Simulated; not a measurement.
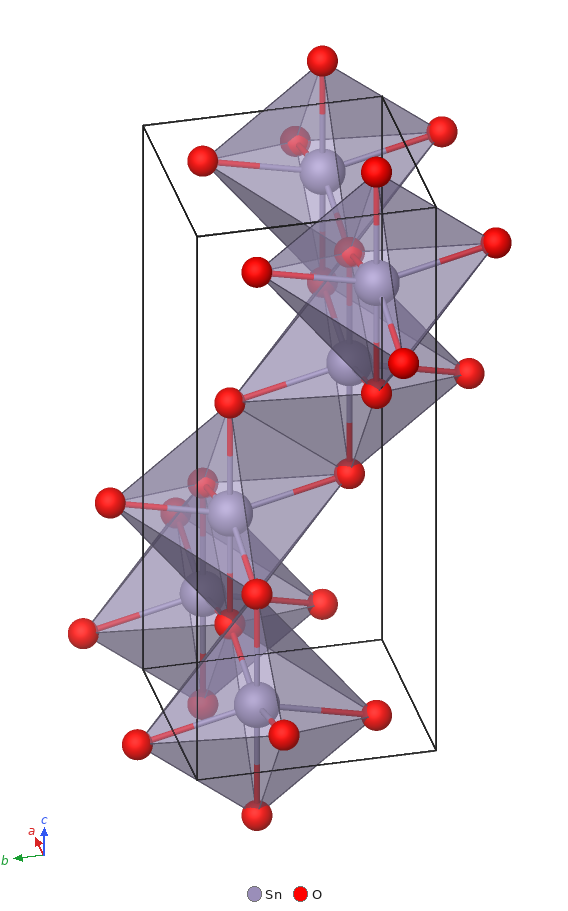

The crystal in a polyhedral representation, seen from a general direction. The edges of the conventional unit cell are marked. A few atoms beyond the faces are included.

SnO₂, space group Imma (No. 74), a = 3.70 Å, b = 4.00 Å, c = 10.20 Å, α = 90.00°, β = 90.00°, γ = 90.00°.

Calculation details: DFT r2SCAN, scalar-relativistic, plane waves, PAW; an energy cutoff of 500 eV, k-points about 0.23 Å⁻¹ apart, Gaussian smearing of 0.05 eV, no spin polarisation.

**What is the band gap, if any?**

An insulator at this level, with a gap of 3.12 eV on the k-mesh (the true edges may lie between mesh points, so the gap can be somewhat smaller).

**State the hydrostatic pressure.**

The computed pressure is 19.1 GPa (compressed: it would expand). The stress isn't hydrostatic: its largest component is 42.2 GPa in size.

Source of the structure: a structure listed in the Materials Project. The cell was then strained or its atoms displaced on purpose. A calculation with the program used it as input.

At this level of theory the run's own cell isn't at rest (compressed, at 19 GPa and forces up to 2.2 eV/Å), so its distances can differ from those at equilibrium, the more so the softer the solid.

Time and hardware: the r2SCAN single point behind this (6 atoms in its input) needed 37 s of wall time on one thread of Intel Xeon at 2.7 GHz, with a peak memory of 0.79 GiB. Command: `dft run input.yaml --threads 1 --pin off --max-ram 2560MiB --backend cpu --events-out ev --progress --plain --runs-dir out`. The host was shared, so the time is rough. The program was a development build.
